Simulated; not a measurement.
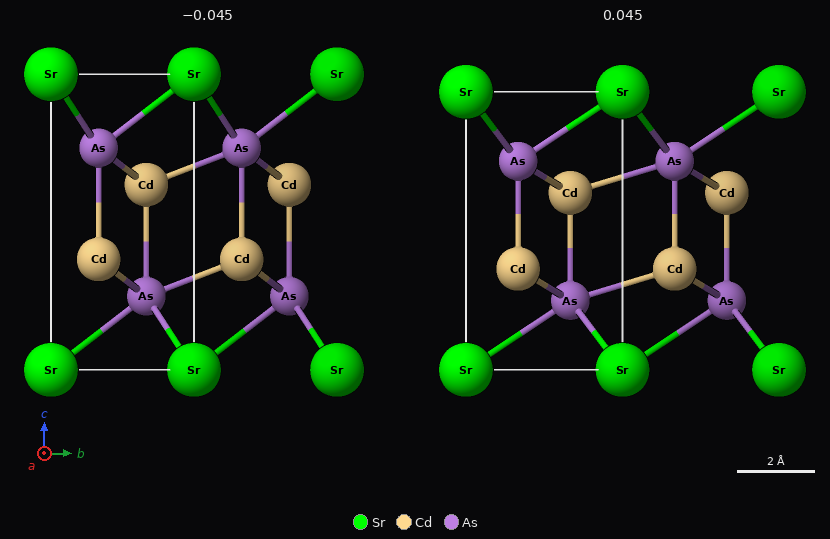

Solid SrCd2As2 (set up in P-3m1), under biaxial strain in the a–b plane (c and atoms relaxed), with energies (extrapolated to zero smearing) counted from the relaxed crystal, which is the row at zero. The picture shows the first and the last member. Style: ball-and-stick. Shown: the cell of the calculation, repeated 1 × 2 × 1 with one cell outlined, along the a axis.

Computed with an electronic-structure code: DFT PBE, scalar-relativistic, plane waves, PAW. Set-up: plane-wave cutoff 420 eV; k-point mesh 9 × 9 × 6; occupations gaussian; smearing width 0.01 eV; no spin polarisation; force threshold 0.008 eV/Å.

| strain | energy (meV/atom) | a (Å) | c (Å) |
| --- | --- | --- | --- |
| −0.045 | 39.85 | 4.312 | 7.718 |
| −0.03 | ? | ? | ? |
| −0.015 | 4.10 | 4.448 | 7.560 |
| 0.0 | 0.00 | 4.516 | 7.487 |
| 0.015 | 3.74 | 4.583 | 7.409 |
| 0.03 | 14.29 | 4.651 | 7.338 |
| 0.045 | 30.53 | 4.719 | 7.259 |

Estimate the missing row from the others, and compare with the calculation.

A parabola through three neighbouring rows (−0.045, −0.015, 0.0) gives, with Lagrange weights, (0.3333)(39.85) + (1.0000)(4.10) + (−0.3333)(0.00) = 17.38 meV/atom. The calculation gives 17.05 meV/atom (a = 4.380 Å, c = 7.637 Å). The estimate is 0.33 meV/atom too high. From the first member to the last: As–Cd 2.669 → 2.847 Å, As–Sr 3.145 → 3.270 Å, As–Cd 2.914 → 2.815 Å.

The whole series:

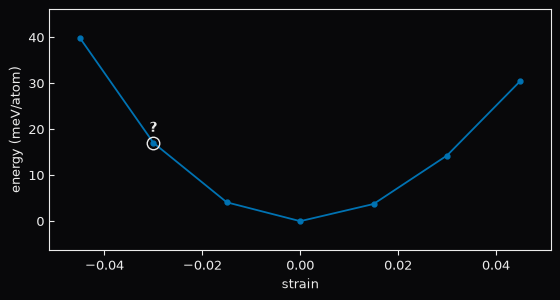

Wall times with 5 atoms in the input, where recorded: PBE single point, 11 s; PBE cell relaxation (6 runs), 35 to 47 s each. They ran on one thread (processor not recorded). Each time covers all that its run computed. The program was a development build.
